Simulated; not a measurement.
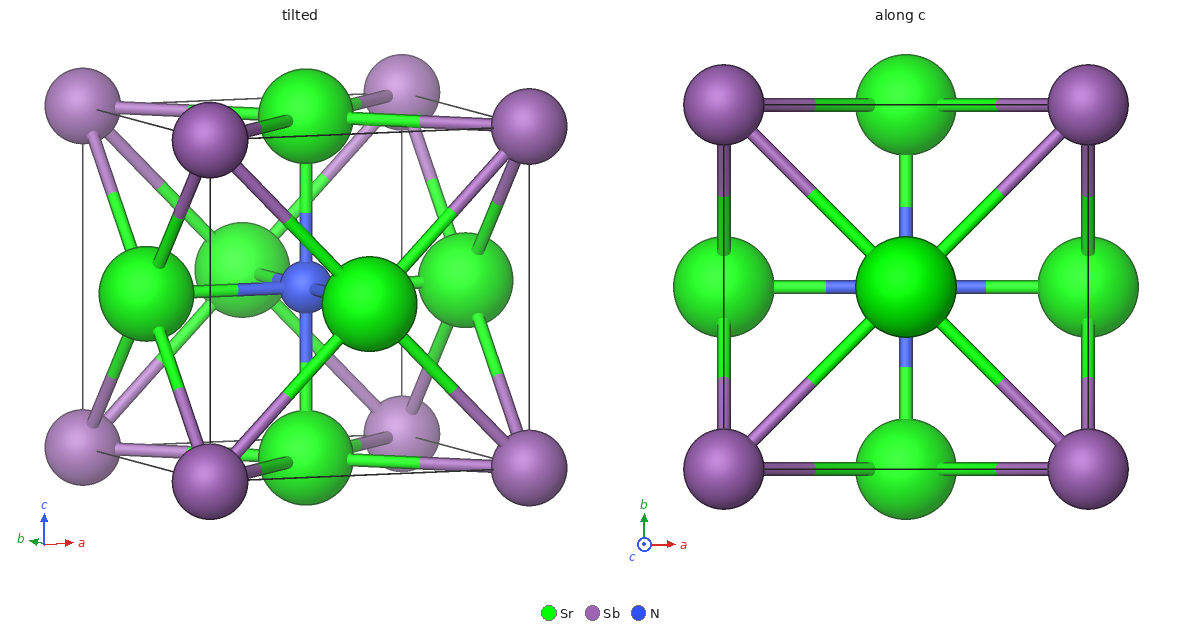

Ball-and-stick drawing of the structure, looking slightly off an axis and along the c axis. Thin lines show the conventional unit cell, with boundary atoms drawn in all their periodic places. Cell: a = 5.21 Å, b = 5.21 Å, c = 5.21 Å, α = 90.00°, β = 90.00°, γ = 90.00°.

Provenance: a structure listed in the Materials Project. Earlier steps of the study may have refined or changed the cell and positions. The program was used for an electronic-structure calculation on it.

Q: Notes on the structure:

A: The structure is one of Sr$_{3}$SbN. It takes space group Pm-3m (No. 221) on a primitive cubic lattice. The arrangement is known as cubic antiperovskite. One cell contains 3 Sr, 1 Sb, 1 N, 5 atoms in all. Sr is linked to four Sb and two N in a distorted octahedral arrangement (about 3.7 Å to Sb, 2.6 Å to N). The neighbours of Sb are twelve Sr in a cuboctahedral arrangement at about 3.7 Å. The coordination shell of N holds six Sr in an octahedral arrangement at about 2.6 Å. The bonds build a three-dimensional framework.

All computed values are from DFT r2SCAN, scalar-relativistic, plane waves, PAW. Settings: a 500 eV plane-wave basis, an 8×8×8 sampling of the Brillouin zone, Gaussian smearing of 0.01 eV, no spin polarisation.

Q: Metal or not?

A: A semiconductor at this level, with a gap of 0.60 eV, direct.

Q: What does a Bader analysis give?

A: Sr +1.38 e; Sb -2.10 e; N -2.05 e.

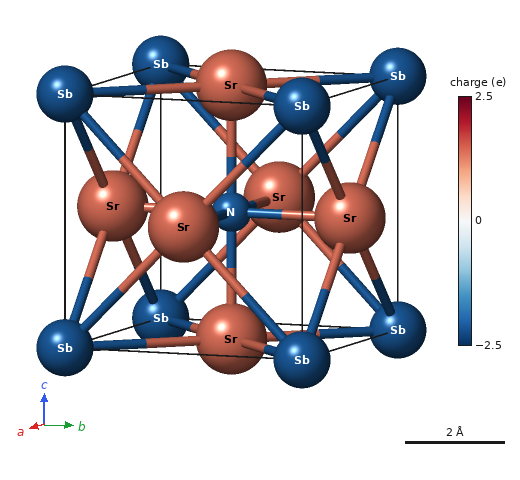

The atoms coloured by those charges. The run's cell of 5 atoms is drawn.

Q: Can this geometry be taken as optimised?

A: No. All forces vanish to within 0.01 eV/Å. The pressure is -0.6 GPa, so the cell would contract.

The r2SCAN single point behind this (5 atoms in its input) took 92 s of wall time on one thread of Arm Neoverse V2, with a peak memory of 0.75 GiB. Launch command: `dft run input.yaml --threads 1 --pin off --max-ram 2560MiB --backend cpu --events-out ev --progress --plain --runs-dir out`. The host was shared, so the time is rough. The program was a development build.
